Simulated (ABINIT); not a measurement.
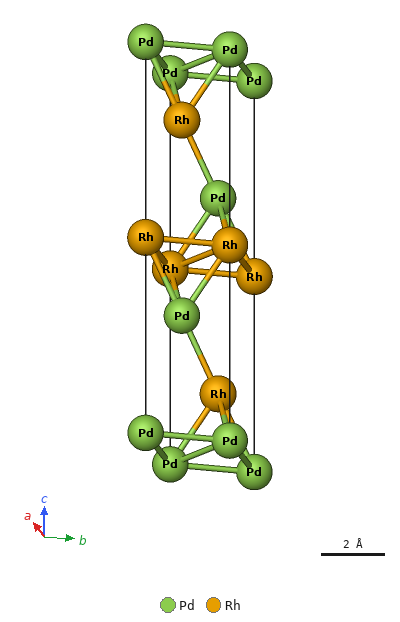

*The starting structure (ball-and-stick view of the cell 3 times as large as that of the calculation, set on its symmetry axes, seen at an oblique angle). An atom can appear more than once, as a periodic image.*

Near neighbours in the periodic cell (some may lie outside the picture): Pd has 6 Pd at 2.76 Å and 6 Rh at 2.75 Å; Rh has 6 Pd at 2.75 Å and 6 Rh at 2.76 Å.

# Geometry relaxation of PdRh (part 1 of 3)

System: PdRh (2 atoms in the cell).
Method: Kohn-Sham DFT of a periodic cell, r2SCAN, JTH PAW PBE v2.0, no spin polarisation (ABINIT 10.8.3).

The structure derives from a Materials Project entry.

## Output
```
.Version 10.8.3 of ABINIT
 Symmetries : space group R-3 m (#166); Bravais hR (rhombohedral)
================================================================================
 Values of the parameters that define the memory need of the present run
     intxc =       0    ionmov =       2      iscf =      17    lmnmax =      18
     lnmax =       6     mgfft =      48  mpssoang =       3    mqgrid =    3001
     natom =       2  nloc_mem =       2    nspden =       1   nspinor =       1
    nsppol =       1      nsym =      12    n1xccc =       1    ntypat =       2
    occopt =       3   xclevel =       2
       mpw =        1617          nfft =      110592          nkpt =          65
Pmy_natom=         1
 PAW method is used; the additional fine FFT grid is defined by:
   mgfftf=        64    nfftf =    262144
================================================================================
================================================================================

--------------------------------------------------------------------------------
------------- Echo of variables that govern the present computation ------------
--------------------------------------------------------------------------------
 -outvars: echo values of preprocessed input variables --------
            acell      1.8897261259E+00  1.8897261259E+00  1.8897261259E+00 Bohr
              amu      1.06420000E+02  1.02905500E+02
          chkprim           0
      chksymtnons           0
          dilatmx      1.08000000E+00
             ecut      2.60000000E+01 Hartree
           ecutsm      5.00000000E-01 Hartree
           ionmov           2
                       outvar_i_n : Printing only first  50 k-points.
              ixc     -497498
                       outvar_i_n : Printing only first  50 k-points.
         kptrlatt        8    0    0      0    8    0      0    0    8
          kptrlen      4.17014171E+01
            natom           2
            nband          22
            ngfft          48      48      48
          ngfftdg          64      64      64
             nkpt          65
            nstep         100
             nsym          12
            ntime          60
           ntypat           2
                       prtocc : prtvol=0, do not print more k-points.
           occopt           3
          optcell           2
        pawecutdg      4.80000000E+01 Hartree
          pawovlp     -1.0000000000E+00
         pawxcdev           0
           prtden           0
        prtebands           0
           prteig           0
          prtkden           1
            prtwf           0
            rprim      1.3792149729E+00  7.9629013590E-01  4.4952460509E+00
                      -1.3792149729E+00  7.9629013590E-01  4.4952460509E+00
                       0.0000000000E+00 -1.5925802718E+00  4.4952460509E+00
          spgroup         166
           tolmxf      5.00000000E-04
           tolsym      1.00000000E-06
           tolvrs      1.00000000E-07
           tsmear      1.83747000E-03 Hartree
            typat      1  2
          usekden           1
           useylm           1
                       outvars : Printing only first  50 k-points.
           xangst      0.0000000000E+00  0.0000000000E+00  0.0000000000E+00
                       4.0939133710E-17 -2.9094980335E-17  6.7428690763E+00
            xcart      0.0000000000E+00  0.0000000000E+00  0.0000000000E+00
                       7.7363750543E-17 -5.4981544471E-17  1.2742175857E+01
             xred      0.0000000000E+00  0.0000000000E+00  0.0000000000E+00
                       5.0000000000E-01  5.0000000000E-01  5.0000000000E-01
            znucl       46.00000   45.00000

================================================================================

 chkinp: Checking input parameters for consistency.

================================================================================
== DATASET  1 ==================================================================

--- !DatasetInfo
iteration_state: {dtset: 1, }
dimensions: {natom: 2, nkpt: 65, mband: 22, nsppol: 1, nspinor: 1, nspden: 1, mpw: 1617, }
cutoff_energies: {ecut:  26.0, pawecutdg:  48.0, }
electrons: {nelect:   3.50000000E+01, charge:   0.00000000E+00, occopt:   3.00000000E+00, tsmear:   1.83747000E-03, }
meta: {optdriver: 0, ionmov: 2, optcell: 2, iscf: 17, paral_kgb: 0, }
...

 Real(R)+Recip(G) space primitive vectors, cartesian coordinates (Bohr,Bohr^-1):
 R(1)=  2.6063386  1.5047703  8.4947839  G(1)=  0.1918400  0.1107589  0.0392398
 R(2)= -2.6063386  1.5047703  8.4947839  G(2)= -0.1918400  0.1107589  0.0392398
 R(3)=  0.0000000 -3.0095405  8.4947839  G(3)=  0.0000000 -0.2215178  0.0392398
 Unit cell volume ucvol=  1.9989624E+02 bohr^3
 Angles (23,13,12)=  3.36204978E+01  3.36204978E+01  3.36204978E+01 degrees

 Coarse grid specifications (used for wave-functions):

 getcut: wavevector=  0.0000  0.0000  0.0000  ngfft=  48  48  48
         ecut(hartree)=     30.326   => boxcut(ratio)=   2.14851

 Fine grid specifications (used for densities):

 getcut: wavevector=  0.0000  0.0000  0.0000  ngfft=  64  64  64
         ecut(hartree)=     55.987   => boxcut(ratio)=   2.10892

--- Pseudopotential description ------------------------------------------------
- pspini: atom type   1  psp file is ./Pd.GGA_PBE-JTH.xml
 Pseudopotential format is: paw10
 basis_size (lnmax)=  6 (lmn_size= 18), orbitals=   0   0   1   1   2   2
 Spheres core radius: rc_sph= 2.51164926
 Shapefunction is SIN type: shapef(r)=[sin(pi*r/rshp)/(pi*r/rshp)]**2
 Radius for shape functions =  2.51164926
 Compensation charge density is not taken into account in XC energy/potential

- pspini: atom type   2  psp file is ./Rh.GGA_PBE-JTH.xml
 Pseudopotential format is: paw10
 basis_size (lnmax)=  6 (lmn_size= 18), orbitals=   0   0   1   1   2   2
 Spheres core radius: rc_sph= 2.21251062
 Shapefunction is SIN type: shapef(r)=[sin(pi*r/rshp)/(pi*r/rshp)]**2
 Radius for shape functions =  2.00372819
 Compensation charge density is not taken into account in XC energy/potential

   2.36442611E+03                                ecore*ucvol(ha*bohr**3)
--------------------------------------------------------------------------------

================================================================================

=== [ionmov= 2] Broyden-Fletcher-Goldfarb-Shanno method (forces)
================================================================================

--- Iteration: ( 1/60) Internal Cycle: (1/1)
--------------------------------------------------------------------------------

---SELF-CONSISTENT-FIELD CONVERGENCE--------------------------------------------

--- !BeginCycle
iteration_state: {dtset: 1, itime: 1, icycle: 1, }
solver: {iscf: 17, nstep: 100, nline: 4, wfoptalg: 10, }
tolerances: {tolvrs: 1.00E-07, }
...

     iter   Etot(hartree)      deltaE(h)  residm     nres2
 ETOT  1  -194.55808140898    -1.946E+02 7.142E+01 5.206E+02
 ETOT  2  -208.18752309927    -1.363E+01 3.064E-01 2.995E+02
 ETOT  3  -208.07070846765     1.168E-01 2.290E-01 1.184E+02
 ETOT  4  -208.10057150935    -2.986E-02 1.319E-01 6.042E+01
 ETOT  5  -208.11247109311    -1.190E-02 9.681E-02 7.299E+01
 ETOT  6  -208.10676556337     5.706E-03 9.379E-03 6.848E+01
 ETOT  7  -208.10752563493    -7.601E-04 7.364E-03 6.807E+01
 ETOT  8  -208.10995557366    -2.430E-03 8.028E-03 7.547E+01
 ETOT  9  -208.10956847943     3.871E-04 5.167E-03 7.572E+01
 ETOT 10  -208.11161484499    -2.046E-03 9.887E-03 5.441E+01
 ETOT 11  -208.10812045722     3.494E-03 5.735E-03 3.941E+01
 ETOT 12  -208.10750769175     6.128E-04 1.909E-03 3.280E+01
 ETOT 13  -208.10818190512    -6.742E-04 1.091E-03 3.030E+01
 ETOT 14  -208.11237992961    -4.198E-03 1.840E-03 3.945E+01
 ETOT 15  -208.10729223078     5.088E-03 3.778E-03 2.087E+01
 ETOT 16  -208.10386409355     3.428E-03 1.914E-03 1.120E+01
 ETOT 17  -208.10097367741     2.890E-03 2.671E-03 1.701E+00
 ETOT 18  -208.10174212920    -7.685E-04 8.775E-04 1.294E+00
 ETOT 19  -208.10168642021     5.571E-05 7.822E-04 1.011E+00
 ETOT 20  -208.10140141042     2.850E-04 3.534E-04 2.139E-01
 ETOT 21  -208.10136947567     3.193E-05 2.687E-04 1.450E-02
 ETOT 22  -208.10138631712    -1.684E-05 2.449E-04 2.084E-02
 ETOT 23  -208.10138841865    -2.102E-06 3.716E-04 4.571E-03
 ETOT 24  -208.10138963344    -1.215E-06 1.974E-04 5.095E-04
 ETOT 25  -208.10138996446    -3.310E-07 2.033E-04 7.592E-04
 ETOT 26  -208.10138999064    -2.618E-08 1.234E-04 7.299E-06
 ETOT 27  -208.10139002393    -3.329E-08 1.303E-04 2.880E-06
 ETOT 28  -208.10139003003    -6.100E-09 8.162E-05 4.497E-06
 ETOT 29  -208.10139002961     4.152E-10 1.011E-04 7.970E-07
 ETOT 30  -208.10139002978    -1.693E-10 5.242E-05 6.563E-08

 At SCF step   30       nres2   =  6.56E-08 < tolvrs=  1.00E-07 =>converged.

Result for kinetic energy density :

--------------------------------------------------------------------------------
 Total kinetic energy density [Ha/Bohr^3]
)     Maximum=    1.0321E+00  at reduced coord.    0.5156    0.5313    0.5313
)     Minimum=    9.2049E-03  at reduced coord.    0.2500    0.2500    0.2500
   Integrated=    2.8371E+01
--------------------------------------------------------------------------------

 Cartesian components of stress tensor (hartree/bohr^3)
  sigma(1 1)=  2.17369552E-04  sigma(3 2)=  0.00000000E+00
  sigma(2 2)=  2.17369548E-04  sigma(3 1)=  0.00000000E+00
  sigma(3 3)=  1.74311136E-04  sigma(2 1)=  0.00000000E+00

--- !ResultsGS
iteration_state: {dtset: 1, itime: 1, icycle: 1, }
comment   : Summary of ground state results
lattice_vectors:
- [  2.6063386,   1.5047703,   8.4947839, ]
- [ -2.6063386,   1.5047703,   8.4947839, ]
- [  0.0000000,  -3.0095405,   8.4947839, ]
lattice_lengths: [   9.01214,    9.01214,    9.01214, ]
lattice_angles: [ 33.620,  33.620,  33.620, ] # degrees, (23, 13, 12)
lattice_volume:   1.9989624E+02
convergence: {deltae: -1.693E-10, res2:  6.563E-08, residm:  5.242E-05, diffor: null, }
etotal    :  -2.08101390E+02
entropy   :   0.00000000E+00
fermie    :   4.81573522E-01
cartesian_stress_tensor: # hartree/bohr^3
- [  2.17369552E-04,   0.00000000E+00,   0.00000000E+00, ]
- [  0.00000000E+00,   2.17369548E-04,   0.00000000E+00, ]
- [  0.00000000E+00,   0.00000000E+00,   1.74311136E-04, ]
pressure_GPa:  -5.9730E+00
xred      :
- [  0.0000E+00,   0.0000E+00,   0.0000E+00, Pd]
- [  5.0000E-01,   5.0000E-01,   5.0000E-01, Rh]
cartesian_forces: # hartree/bohr
- [ -0.00000000E+00,  -0.00000000E+00,  -0.00000000E+00, ]
- [ -0.00000000E+00,  -0.00000000E+00,  -0.00000000E+00, ]
force_length_stats: {min:   0.00000000E+00, max:   0.00000000E+00, mean:   0.00000000E+00, }
...

 Integrated electronic density in atomic spheres:
 ------------------------------------------------
 Atom  Sphere_radius  Integrated_density
    1        2.51165         16.96545356
    2        2.21251         14.83156637

---OUTPUT-----------------------------------------------------------------------

 Cartesian coordinates (xcart) [bohr]
  0.00000000000000E+00  0.00000000000000E+00  0.00000000000000E+00
  7.73637505428846E-17 -5.49815444713788E-17  1.27421758571543E+01
 Reduced coordinates (xred)
  0.00000000000000E+00  0.00000000000000E+00  0.00000000000000E+00
  5.00000000000000E-01  5.00000000000000E-01  5.00000000000000E-01
 Cartesian forces (fcart) [Ha/bohr]; max,rms= 0.00000E+00 0.00000E+00 (free atoms)
 -0.00000000000000E+00 -0.00000000000000E+00 -0.00000000000000E+00
 -0.00000000000000E+00 -0.00000000000000E+00 -0.00000000000000E+00
 Gradient of E wrt nuclear positions in reduced coordinates (gred)
  0.00000000000000E+00 -0.00000000000000E+00 -0.00000000000000E+00
  0.00000000000000E+00 -0.00000000000000E+00 -0.00000000000000E+00
 Scale of Primitive Cell (acell) [bohr]
  1.88972612590778E+00  1.88972612590778E+00  1.88972612590778E+00
 Real space primitive translations (rprimd) [bohr]
  2.60633856753232E+00  1.50477027361289E+00  8.49478390476951E+00
 -2.60633856753232E+00  1.50477027361289E+00  8.49478390476951E+00
  0.00000000000000E+00 -3.00954054722578E+00  8.49478390476951E+00
 Unitary Cell Volume (ucvol) [Bohr^3]=  1.99896237468878E+02
 Angles (23,13,12)= [degrees]
  3.36204978044593E+01  3.36204978044593E+01  3.36204978036643E+01
 Lengths [Bohr]
  9.01214113813619E+00  9.01214113813619E+00  9.01214113816063E+00
 Stress tensor in cartesian coordinates (strten) [Ha/bohr^3]
  2.17369551595466E-04  0.00000000000000E+00  0.00000000000000E+00
  0.00000000000000E+00  2.17369547743512E-04  0.00000000000000E+00
  0.00000000000000E+00  0.00000000000000E+00  1.74311135719661E-04
 Total energy (etotal) [Ha]= -2.08101390029783E+02

--- Iteration: ( 2/60) Internal Cycle: (1/1)
--------------------------------------------------------------------------------

---SELF-CONSISTENT-FIELD CONVERGENCE--------------------------------------------

--- !BeginCycle
iteration_state: {dtset: 1, itime: 2, icycle: 1, }
solver: {iscf: 17, nstep: 100, nline: 4, wfoptalg: 10, }
tolerances: {tolvrs: 1.00E-07, }
...
```

Cost: the r2SCAN cell relaxation behind this (2 atoms in its input) took 21 min (wall time) on 4 MPI ranks of Arm Neoverse V2. Launch command: `mpirun --bind-to none -np 4 abinit run.abi > log 2>&1`. The host was shared with other jobs.
